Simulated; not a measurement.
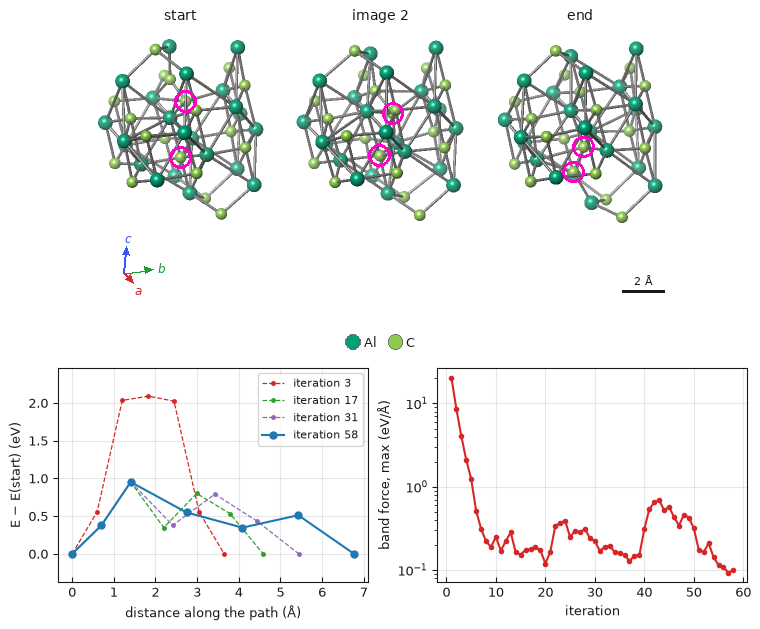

NEB run on a defect cell of composition Al₁₆C₁₃ (29 atoms in the cell). Images are numbered from 0 (start) to 6 (end). The plot follows the band through its iterations. Style: ball-and-stick. Shown: the atoms within 4.8 Å of the middle of the path, slightly off an axis. The atoms that move most are ringed. Bonds to atoms that aren't drawn are left out.

Method: DFT PBEsol, scalar-relativistic, plane waves, PAW. Run with plane-wave cutoff 420 eV; k-point mesh 3 × 3 × 3; Gaussian smearing 0.02 eV; 5 movable images; climbing image.

### How did the profile develop, and is the result final?

The result isn't final. The run hit its time limit after 58 iterations, unconverged. The largest component of the band force went from 20 to 0.1 eV/Å. The barrier read from it is provisional, though the highest image hardly moved in the last two iterations. The first iteration put the highest image at 13.84 eV. The barrier is about 0.95 eV in both directions, with image 2 at the top; the ends have the same energy. The profile has 2 maxima (images 2, 5) with a dip at image 4 (+0.35 eV), which on an unconverged band is provisional.

Limits of the set-up: the periodic images lie only 6.7 Å apart, so the values are limited by the cell's size.

Cost: 77 min on 4 threads of Arm Neoverse V1, on a shared host, peak memory 2.8 GiB.
